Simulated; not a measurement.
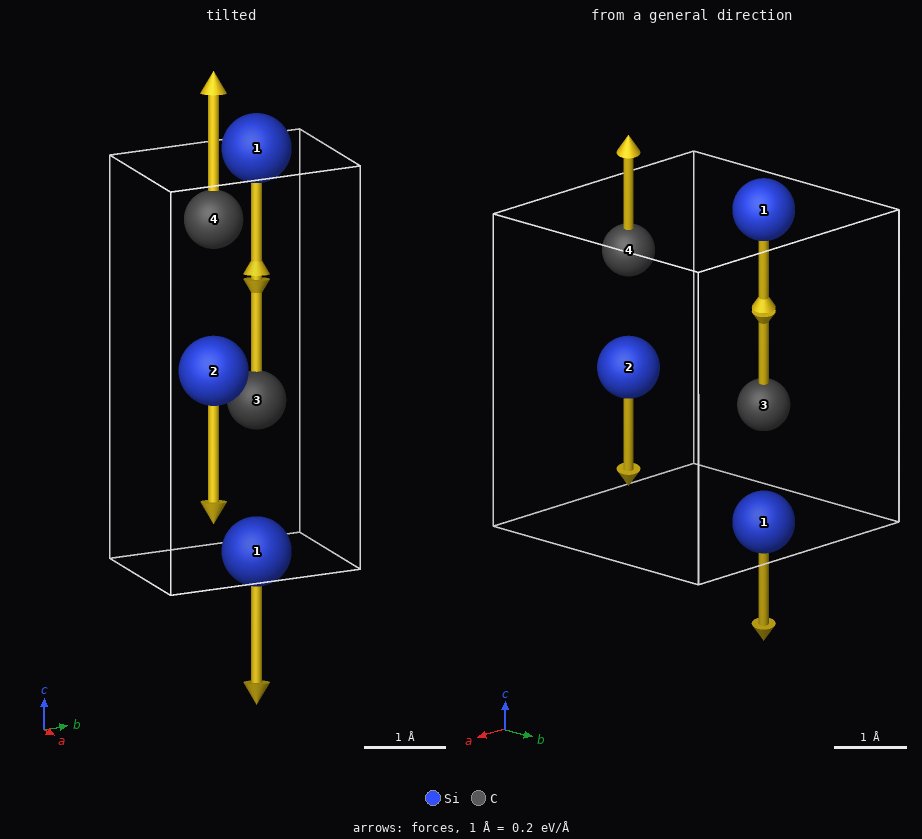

Structure drawing (spheres-only), viewed slightly off an axis and from a general direction. Atoms at the boundary of the simulation cell (the box) are drawn once for each face, edge or corner they touch. The arrows are the computed forces on the atoms.

System: SiC. Level of theory and settings: DFT PBE, scalar-relativistic, plane waves, PAW, wavefunction cutoff 420 eV, k-point mesh 12×12×6, Gaussian smearing of 0.05 eV, no spin polarisation.

**Do the forces show a relaxed structure?**

No. The atoms still feel forces of up to about 0.3 eV/Å, far above a usual threshold of 0.01 to 0.03 eV/Å.

**Which atom is furthest from force balance?**

Si1, Si2, C3 and C4, about 0.3 eV/Å.

**Mean force by element?**

Mean magnitudes: about Si 0.3 eV/Å, C 0.3 eV/Å.

The structure comes from a structure as deposited in the Crystallography Open Database. The cell was then strained or its atoms displaced on purpose. It was run through an electronic-structure code as a DFT input.

The PBE single point behind this (4 atoms in its input) needed 3.9 s on one thread of Intel Xeon Platinum 8259CL (Skylake/Cascade Lake), with a peak memory of 0.39 GiB. The host was shared, so the time is rough. The program was a development build.
